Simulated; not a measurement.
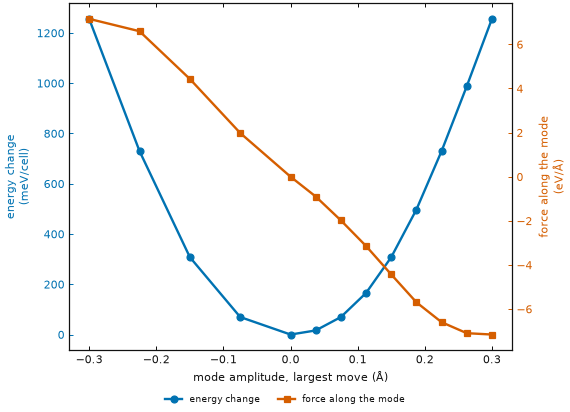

The figure shows the energy change and force along the mode against mode amplitude for W, space group Im-3m (No. 229).

Structure:
```
CELL_PARAMETERS angstrom
-1.57718 1.57718 1.57718
1.57718 -1.57718 1.57718
3.15436 3.15436 0.00000
ATOMIC_POSITIONS crystal
W 0.00000 0.00000 0.00000
W 0.50000 0.50000 0.50000
```

Displacement pattern for amplitude 1 (x, y, z for each atom, in the order of the cell):
```csv
atom,x,y,z
W1,0.00,0.00,1.00
W2,0.00,0.00,-1.00
```

Computed with an electronic-structure code: a normal mode of the cell frozen into a crystal at growing amplitude, by plane-wave density functional theory with PAW datasets, free energies less that of the undisturbed cell; scalar-relativistic. Level: PBEsol, no spin polarisation.

wave cutoff 420 eV; k mesh 24×24×14; occupations Gaussian; smearing width 0.15 eV; k shift (0, 0, 0) (mesh steps); start relaxed.

The points at mode amplitude −0.225, −0.075, 0.15 and 0.3 follow from computed ones by symmetry.

Does the undistorted structure sit at the bottom of the curve?

Yes: the energy rises on both sides of the starting structure, which is therefore a minimum along this path.

Read off the course of the force along the mode.

It falls from 7.2 eV/Å at mode amplitude −0.3000 Å to −7.2 eV/Å at 0.3000 Å, and changes sign near 0.000 Å.

Time and hardware: 9 of the runs behind this (PBEsol single point; inputs of 2 atoms) took 36 to 48 s of wall time each (median 38 s), on 2 threads of Intel Xeon at 2.5 GHz (Skylake/Cascade Lake). Launch command: `dft run input.yaml --threads 2 --pin off --max-ram 5120MiB --backend cpu --events-out ev --progress --plain --runs-dir out`. The hosts were shared, and the program was a development build.
